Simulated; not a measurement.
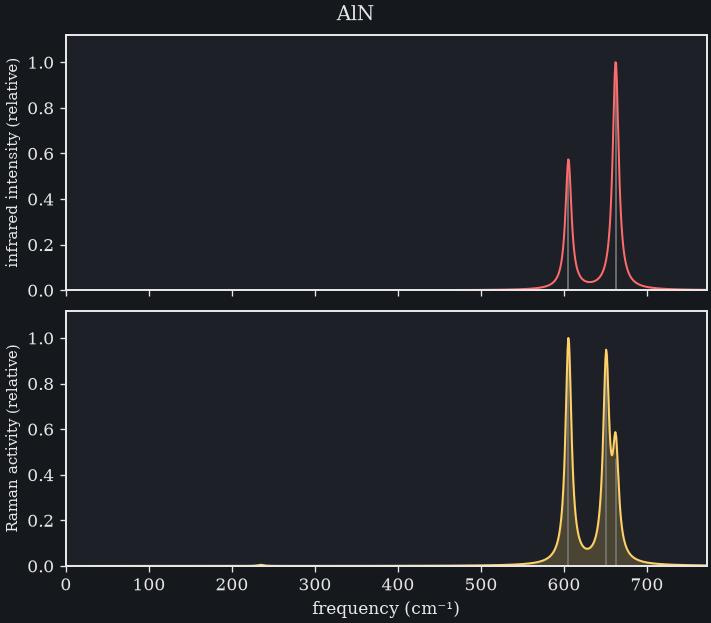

Plotted: infrared and Raman spectrum of the zone-centre phonons for AlN, space group P6_3mc (No. 186). Lines are broadened by Lorentzians of 8.8 cm⁻¹ full width; each panel is scaled to its strongest line. These are zero-field (TO) frequencies; inactive modes don't show.

Starting cell:
```
CELL_PARAMETERS angstrom
3.11379 0.00000 0.00000
-1.55690 2.69662 0.00000
0.00000 0.00000 4.98349
ATOMIC_POSITIONS crystal
Al 0.33333 0.66667 0.99901
Al 0.66667 0.33333 0.49901
N 0.33333 0.66667 0.38099
N 0.66667 0.33333 0.88099
```

How it was computed, with an electronic-structure code: static Raman activity and infrared intensity of zone-centre phonons of an insulator with atoms at rest in the given cell, summed over the level, zero field, imaginary frequencies are negative; plane waves with PAW datasets. Level: PBEsol, no spin polarisation.

wave cutoff 420 eV; k mesh 12×12×6; occupations fixed; pressure 0 GPa.

**Which are the strongest infrared lines?**

The strongest infrared line is at 662.3 cm⁻¹, followed by 605.4 (57 % of it).

**Which are the strongest Raman lines?**

The strongest Raman line is at 605.4 cm⁻¹, followed by 650.8 (89 % of it) and 662.3 (47 % of it).

The PBEsol phonon run behind this took 8.4 min of wall time on one thread of Arm Neoverse V2, with a peak memory of 1.6 GiB. Command: `dft run input.yaml --threads 1 --pin off --max-ram 4096MiB --backend cpu --events-out ev --progress --plain --runs-dir out`. The host was shared with other jobs. The program was a development build.
